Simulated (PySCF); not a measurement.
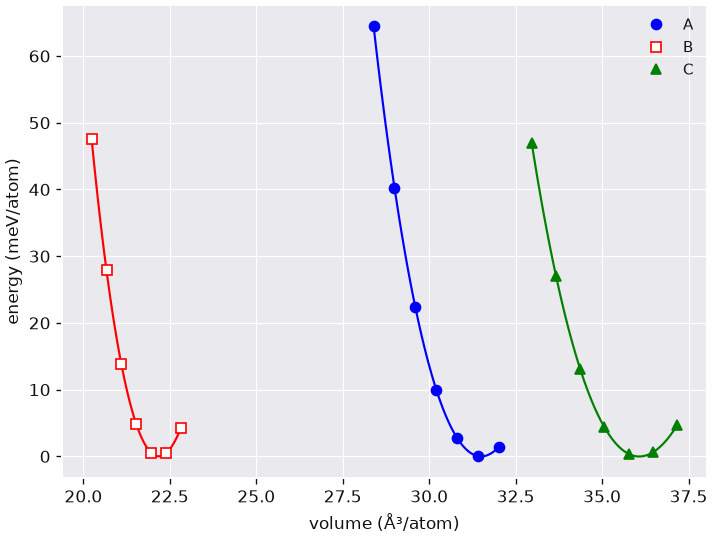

The plot gives the computed energy against volume, with one curve for each element, for As, Bi and Sb (all in space group R-3m (No. 166)). The labels are replaced by letters.

Calculation (PySCF 2.14.0): periodic DFT in Gaussian orbitals, no spin polarisation; energies at scaled volumes of the given cell, shape and fractions fixed, counted from the fit's minimum, third-order Birch-Murnaghan fit. Level: LDA.

```json
{"setting": "occupations", "value": "Fermi–Dirac"}
{"setting": "smearing width", "value": "0.05 eV"}
{"setting": "potentials", "value": "DZVP MOLOPT SR/GTH PBE"}
{"setting": "density cutoff", "value": "50 Ha"}
```

**Which letter stands for which compound?**

A: Sb; B: As; C: Bi.

Note: coarse k mesh (Bi); spin-orbit coupling left out, heavy elements (Bi); the atomic fractions, and in a volume scan the shape, are frozen while scaling, which makes layered, chain and framework solids too stiff.

Time and hardware: 3 timed runs behind this (inputs of 2 atoms) took 6.9 to 10 min of wall time each, on 4 threads of AMD EPYC (Zen 3). The hosts were shared with other jobs.
